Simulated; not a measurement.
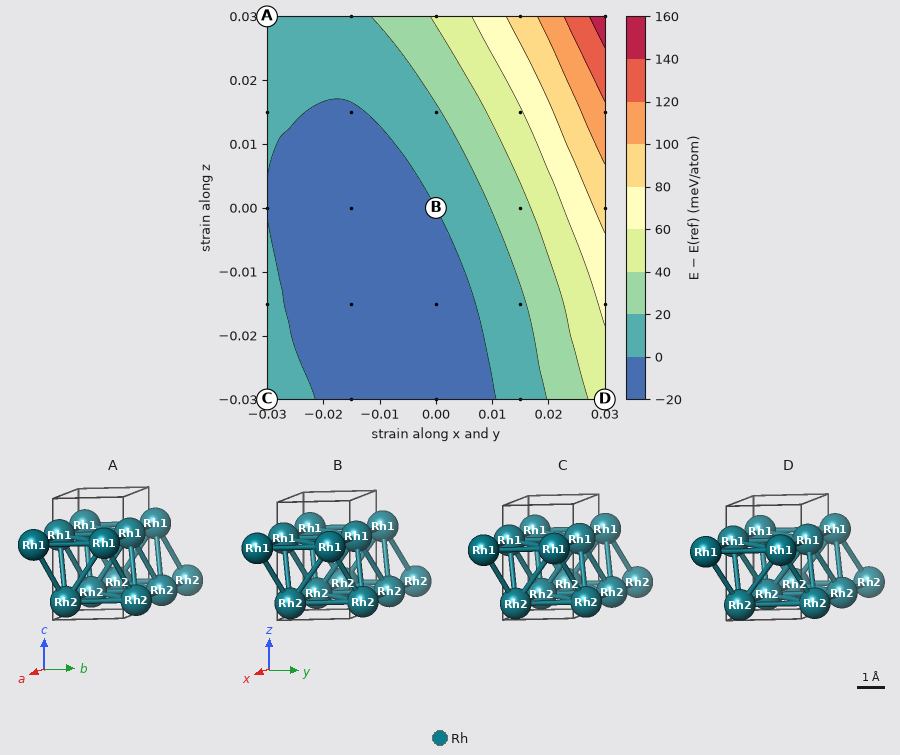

Energy scan for crystalline Rh (P6_3/mmc), in which the cell is strained equally along x and y and separately along z, with the atoms kept at their fractional coordinates. x, y and z are the Cartesian axes of the input. The map is interpolated between the computed points (dots). The lettered frames are marked on it. Style: ball-and-stick. Shown: the cell of the calculation, repeated 3 × 2 × 1 with one cell outlined, slightly off an axis.

Level of theory: DFT r2SCAN, scalar-relativistic, plane waves, PAW. (plane-wave cutoff 500 eV; k-point mesh 18 × 18 × 12; occupations gaussian; smearing width 0.15 eV; no spin polarisation). Energies (free energies at the smearing named) are counted from the cell as listed in its source, which wasn't relaxed.

> Describe the energy landscape.

In pairs of (strain along x and y; strain along z): the lowest computed point lies at (−0.015, −0.015) (−16.1 meV/atom), the highest at (0.030, 0.030) (151.7 meV/atom). The valley is tilted: raising the in-plane strain is made harder by raising the strain along z (cross term 0.53 of the geometric mean of the two curvatures). Over the ranges scanned the energy rises more along the first axis, the in-plane strain. The pressure runs from −25.4 GPa at (0.030, 0.030) to 17.0 GPa at (−0.030, −0.030). The frames lie at A (−0.030, 0.030): 15.4 meV/atom, B (0.000, 0.000): 0.0 meV/atom, C (−0.030, −0.030): 19.2 meV/atom, D (0.030, −0.030): 47.9 meV/atom.

Timing: 25 of the runs behind this (r2SCAN single point; inputs of 2 atoms) needed 20 to 40 s of wall time each (median 30 s), on one thread of Intel Xeon Platinum 8259CL (Skylake/Cascade Lake) or Intel Xeon at 2.5 GHz (Skylake/Cascade Lake). Launch command: `dft run input.yaml --threads 1 --pin off --max-ram 2560MiB --backend cpu --events-out ev --progress --plain --runs-dir out`. The hosts were shared, and the program was a development build.
